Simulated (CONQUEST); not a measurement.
Run report: Ta, geometry relaxation (part 1 of 2)

Ta (2 atoms in the cell), computed with Kohn-Sham DFT of a periodic cell, PBE, PseudoDojo NC PBE, no spin polarisation (CONQUEST 1.3).

The structure derives from an entry of the Crystallography Open Database. It belongs to a series of runs on one base structure; here: atoms of the box moved at random by about 0.05 A.

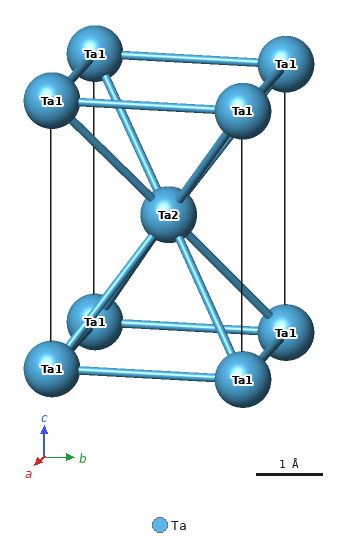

The input geometry (ball-and-stick view of the cell of the calculation, seen slightly off an axis; atoms are numbered from 1 in the order of the input). Near neighbours in the crystal (not all of them lie inside the picture): Ta has 12 Ta at 2.96 to 3.01 Å.

Input
```
IO.Title Ta
IO.Coordinates coords.dat
IO.FractionalAtomicCoords F
IO.Iprint 2
IO.Iprint_init 1
General.NumberOfSpecies 1
General.PseudopotentialType hamann
General.DistanceUnits A
AtomMove.TypeOfRun sqnm
AtomMove.FullStress T
Grid.GridCutoff 120
DM.SolutionMethod diagon
Diag.MPMesh T
Diag.GammaCentred T
Diag.MPMeshX 6
Diag.MPMeshY 6
Diag.MPMeshZ 4
Diag.kT 0.00367493
minE.SCTolerance 1e-6
SC.MaxIters 100
IO.AtomChargeOutput T
AtomMove.NumSteps 30
AtomMove.WriteExtXYZ T
AtomMove.OutputFreq 1
AtomMove.WriteXSF F
AtomMove.MaxForceTol 1e-3
%block ChemicalSpeciesLabel
1 180.950 Ta
%endblock
```

Machine: 1 thread of AMD EPYC (Zen 5), 16 GiB of memory available, shared host.

Run as:
```bash
Conquest
```

Output
```
Simulation cell dimensions:     2.9840 A  x     2.9840 A  x     4.2200 A

      Atomic coordinates (A )
         Atom         X         Y         Z  Species
            1    0.0166    0.0422    7.9490        1
            2    2.8498    2.8554    4.0200        1

         Monkhorst-Pack mesh:   6 x   6 x   4 gamma-centred
        This calculation includes non-local pseudopotentials,
         with a maximum core radius of      7.79231071

    Job title: Ta
    Job to be run: SQNM atomic relaxation

    Ground state search:
      Support functions represented with PAO basis
      1:1 PAO to SF mapping
      Non-spin-polarised electrons
      Solving for the K matrix using diagonalisation
      Using Fermi-Dirac smearing

    Integration grid size:     32 x   32 x   40

    Integration grid spacing:  0.093 A  x 0.093 A  x 0.105 A

    Number of species:  1
    --------------------------------------------------------
    |   #  mass (au)  Charge (e)  SF Rad (A )  NSF  Label  |
    --------------------------------------------------------
    |   1    180.950      13.000        4.325   13  Ta     |
    --------------------------------------------------------
          SCF tolerance:                 0.00000100
          SCF iterations:               100

    The functional used will be GGA PBE96

           radial cut-off to be used is taken to be max PAO cut-off radius for this species:    7.792311

           greatest ang. mom. for making density from PAOs:  2
    Minimum blocs/proc is      640. Maximum blocs/proc is      640
    set_atom_dens: In set_atomic_density, electrons :      26.000000000000
 matrix_size & matrix_size_padH =           26          26

    Screened ion int: energy:     -89.703412460979 Ha

    sqnm: starting SQNM atomic relaxation
    sqnm: Tolerance:   0.0010 Ha/A  Maximum steps:   30
      PulayMixSC: Starting Pulay mixing, A_up =  0.500 A_dn =  0.500
      PulayMixSC: Spin non-polarised calculation.
          Harris-Foulkes Energy            :      -130.163266216624947 Ha
          Free Energy (E-TS)               :      -130.166412511396913 Ha
      PulayMixSC: Pulay iteration     1 residual:              0.23963E-02
          Harris-Foulkes Energy            :      -130.155753128817423 Ha
          Free Energy (E-TS)               :      -130.158899498191744 Ha
      PulayMixSC: Pulay iteration     2 residual:              0.99121E-03
          Harris-Foulkes Energy            :      -130.154838058509256 Ha
          Free Energy (E-TS)               :      -130.157984646931141 Ha
      PulayMixSC: Pulay iteration     3 residual:              0.17242E-03
          Harris-Foulkes Energy            :      -130.154833628691080 Ha
          Free Energy (E-TS)               :      -130.157979106124543 Ha
      PulayMixSC: Pulay iteration     4 residual:              0.59892E-05
          Harris-Foulkes Energy            :      -130.154833210638174 Ha
          Free Energy (E-TS)               :      -130.157978783759091 Ha
      PulayMixSC: Pulay iteration     5 residual:              0.15239E-05
          Harris-Foulkes Energy            :      -130.154833569405582 Ha
          Free Energy (E-TS)               :      -130.157979141594240 Ha
      PulayMixSC: Pulay iteration     6 residual:              0.24102E-05
          Harris-Foulkes Energy            :      -130.154833307380272 Ha
          Free Energy (E-TS)               :      -130.157978876020877 Ha
      PulayMixSC: Pulay iteration     7 residual:              0.53882E-06
      PulayMixSC: Reached SCF tolerance of  0.53882E-06 after      7 iterations
      | Number of electrons      =        26.000030
      | GS Energy as E-(1/2)TS   =      -130.156406091700575 Ha
      | Free Energy as E-TS      =      -130.157978876020877 Ha
      |* Harris-Foulkes energy   =      -130.154833307380272 Ha
      |* DFT total energy        =      -130.154833305941906 Ha

      force: Forces on atoms (Ha/A )
      force:  Atom   X              Y              Z
      force:     1   0.0012280005  -0.0001350516   0.0094419826
      force:     2  -0.0007886360   0.0007874136  -0.0093543300

      force: Maximum force :        0.00944198(Ha/A ) on atom         1 in z direction
      force: Force Residual:        0.00947161 Ha/A
      force: Total stress:         -4.50334650     0.05790786    -0.01291857 GPa
                             0.05790786    -4.53113277    -0.00105062
                            -0.01291857    -0.00105062    -5.65886401
      force: Average pressure:      4.89778109 GPa

      get_E_and_F: Change in energy during last step of electronic optimisation:  0.26203E-06

    GeomOpt - Iter:    0 MaxF:   0.00944198 Ha/A  E:    -130.15483331 Ha dE:     0.00000000 Ha

      back_lm: Initial energy is      -130.154833 Ha
      PulayMixSC: Starting Pulay mixing, A_up =  0.500 A_dn =  0.500
      PulayMixSC: Spin non-polarised calculation.
          Harris-Foulkes Energy            :      -130.154879041441120 Ha
          Free Energy (E-TS)               :      -130.158024867349496 Ha
      PulayMixSC: Pulay iteration     1 residual:              0.11055E-04
          Harris-Foulkes Energy            :      -130.154879045051331 Ha
          Free Energy (E-TS)               :      -130.158024982526229 Ha
      PulayMixSC: Pulay iteration     2 residual:              0.69120E-05
          Harris-Foulkes Energy            :      -130.154879397603906 Ha
          Free Energy (E-TS)               :      -130.158025371988202 Ha
      PulayMixSC: Pulay iteration     3 residual:              0.10045E-04
          Harris-Foulkes Energy            :      -130.154879296313311 Ha
          Free Energy (E-TS)               :      -130.158025302445338 Ha
      PulayMixSC: Pulay iteration     4 residual:              0.40777E-06
      PulayMixSC: Reached SCF tolerance of  0.40777E-06 after      4 iterations
      | Number of electrons      =        26.000029
      | GS Energy as E-(1/2)TS   =      -130.156452299379339 Ha
      | Free Energy as E-TS      =      -130.158025302445338 Ha
      |* Harris-Foulkes energy   =      -130.154879296313311 Ha
      |* DFT total energy        =      -130.154879296136841 Ha
      get_E_and_F: Change in energy during last step of electronic optimisation:  0.10129E-06

      force: Forces on atoms (Ha/A )
      force:  Atom   X              Y              Z
      force:     1   0.0011466081  -0.0000646955   0.0077351664
      force:     2  -0.0006732235   0.0007775458  -0.0076660043

      force: Maximum force :        0.00773517(Ha/A ) on atom         1 in z direction
      force: Force Residual:        0.00777744 Ha/A
      force: Total stress:         -4.52303587     0.05849234    -0.00162405 GPa
                             0.05849234    -4.56362450     0.00294227
                            -0.00162405     0.00294227    -5.51708866
      force: Average pressure:      4.86791634 GPa

      back_lm: Exit after    1 iterations with energy      -130.154879 Ha

      Simulation cell dimensions:     2.9840 A  x     2.9840 A  x     4.2200 A

      Atomic coordinates (A )
         Atom         X         Y         Z  Species
            1    0.0173    0.0422    7.9540        1
            2    2.8494    2.8558    4.0150        1
    sqnm: search direction has magnitude          0.00318108

    GeomOpt - Iter:    1 MaxF:   0.00773517 Ha/A  E:    -130.15487930 Ha dE:    -0.00004599 Ha

    Force Residual:              0.00777744 Ha/A
    Maximum force:               0.00773517 Ha/A
    Force tolerance:             0.00188973 Ha/A
    Energy change:              -0.00004599 Ha
      single_step: initial energy is      -130.154879 Ha
      PulayMixSC: Starting Pulay mixing, A_up =  0.500 A_dn =  0.500
      PulayMixSC: Spin non-polarised calculation.
          Harris-Foulkes Energy            :      -130.154904284966221 Ha
          Free Energy (E-TS)               :      -130.158050173221966 Ha
      PulayMixSC: Pulay iteration     1 residual:              0.67826E-05
          Harris-Foulkes Energy            :      -130.154904155426095 Ha
          Free Energy (E-TS)               :      -130.158050112053786 Ha
      PulayMixSC: Pulay iteration     2 residual:              0.32529E-05
          Harris-Foulkes Energy            :      -130.154904264663742 Ha
          Free Energy (E-TS)               :      -130.158050262552138 Ha
      PulayMixSC: Pulay iteration     3 residual:              0.27562E-05
          Harris-Foulkes Energy            :      -130.154904432639029 Ha
          Free Energy (E-TS)               :      -130.158050432261263 Ha
      PulayMixSC: Pulay iteration     4 residual:              0.29592E-06
      PulayMixSC: Reached SCF tolerance of  0.29592E-06 after      4 iterations
      | Number of electrons      =        26.000030
      | GS Energy as E-(1/2)TS   =      -130.156477432450146 Ha
      | Free Energy as E-TS      =      -130.158050432261263 Ha
      |* Harris-Foulkes energy   =      -130.154904432639029 Ha
      |* DFT total energy        =      -130.154904432357995 Ha
      get_E_and_F: Change in energy during last step of electronic optimisation: -0.16798E-06

      force: Forces on atoms (Ha/A )
      force:  Atom   X              Y              Z
      force:     1   0.0010973284  -0.0000208039   0.0067683820
      force:     2  -0.0006096241   0.0007542528  -0.0067430552

      force: Maximum force :        0.00676838(Ha/A ) on atom         1 in z direction
      force: Force Residual:        0.00683465 Ha/A
      force: Total stress:         -4.53000556     0.05886457    -0.00439939 GPa
                             0.05886457    -4.57049218     0.00708575
                            -0.00439939     0.00708575    -5.43503791
      force: Average pressure:      4.84517855 GPa

      Simulation cell dimensions:     2.9840 A  x     2.9840 A  x     4.2200 A

      Atomic coordinates (A )
         Atom         X         Y         Z  Species
            1    0.0178    0.0421    7.9572        1
            2    2.8491    2.8562    4.0119        1
    sqnm: search direction has magnitude          0.00560514

    GeomOpt - Iter:    2 MaxF:   0.00676838 Ha/A  E:    -130.15490443 Ha dE:    -0.00002514 Ha
```
